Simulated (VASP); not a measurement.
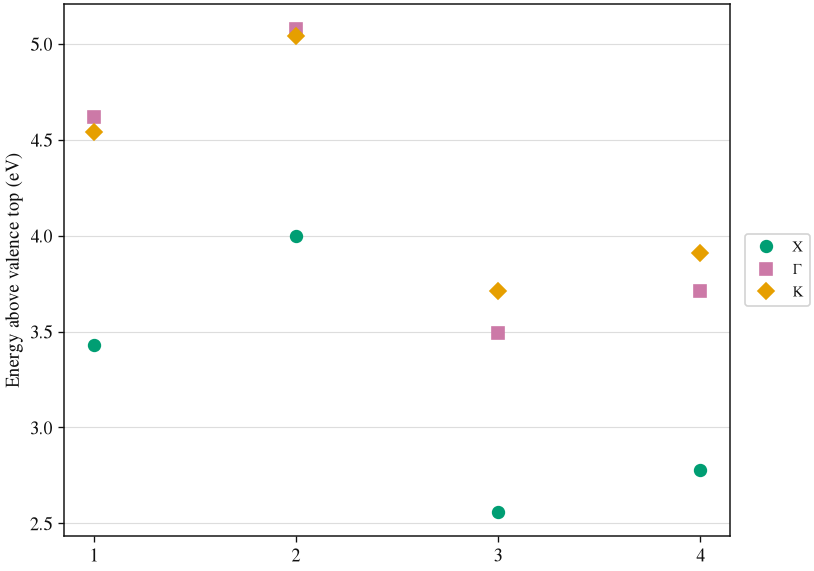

Lowest conduction level at each named k point, counted from the valence-band top at Γ, by several methods on one cell of rocksalt MgS, space group Fm-3m, 2 atoms in the primitive cell; cubic a = 5.203 Å. All runs are without spin-orbit coupling and carry no moments.

### Which column is which method? They are PBE, LDA, r2SCAN and TB-mBJ.

1 is r2SCAN; 2 is TB-mBJ; 3 is LDA; 4 is PBE.

| method | program | X (eV) | Γ (eV) | K (eV) |
| --- | --- | --- | --- | --- |
| LDA | VASP | 2.56 | 3.49 | 3.71 |
| PBE | VASP | 2.78 | 3.71 | 3.91 |
| r2SCAN | VASP | 3.43 | 4.62 | 4.54 |
| TB-mBJ | VASP | 4.00 | 5.08 | 5.04 |

### Does TB-mBJ shift these levels rigidly from PBE?

The shifts are +1.22 eV at X, +1.37 eV at Γ and +1.13 eV at K, and at points that aren't plotted +1.11 eV (L) and +0.99 eV (W): over the named points that both runs hold, a spread of 0.38 eV on a mean of 1.16 eV, so one shift describes them only roughly.

Settings. LDA: VASP PAW LDA potentials, release 64 (S, Mg), 8×8×8 k mesh, 520 eV cutoff, Gaussian smearing of 0.02 eV (VASP). PBE: VASP PAW PBE potentials, release 64 (S, Mg), 8×8×8 k mesh, 520 eV cutoff, Gaussian smearing of 0.02 eV (VASP 6.6.1). r2SCAN: VASP PAW PBE potentials, release 64 (S, Mg), 8×8×8 k mesh, 520 eV cutoff, Gaussian smearing of 0.02 eV (VASP 6.6.1). TB-mBJ: VASP PAW PBE potentials, release 64 (S, Mg), 8×8×8 k mesh, 520 eV cutoff, Gaussian smearing of 0.02 eV (VASP).

The cell was derived from a database entry in an earlier step, so it needn't be the measured one. LDA, GGA and most meta-GGA functionals understate gaps. r2SCAN and TB-mBJ: the PAW data sets were made with another functional. TB-mBJ: this is a model potential built to give gaps, with no total energy.

Wall time of the runs with 2 atoms in the input: LDA band structure, 14 s; PBE band structure, 17 s; TB-mBJ band structure, 38 s; r2SCAN band structure, 74 s. They ran on one MPI rank of Intel Xeon Platinum 8559C (Emerald Rapids). Launch command: `mpirun -np 1 vasp_std > vasp.out`. This isn't a like-for-like benchmark. The hosts were shared with other jobs, which can slow a run.
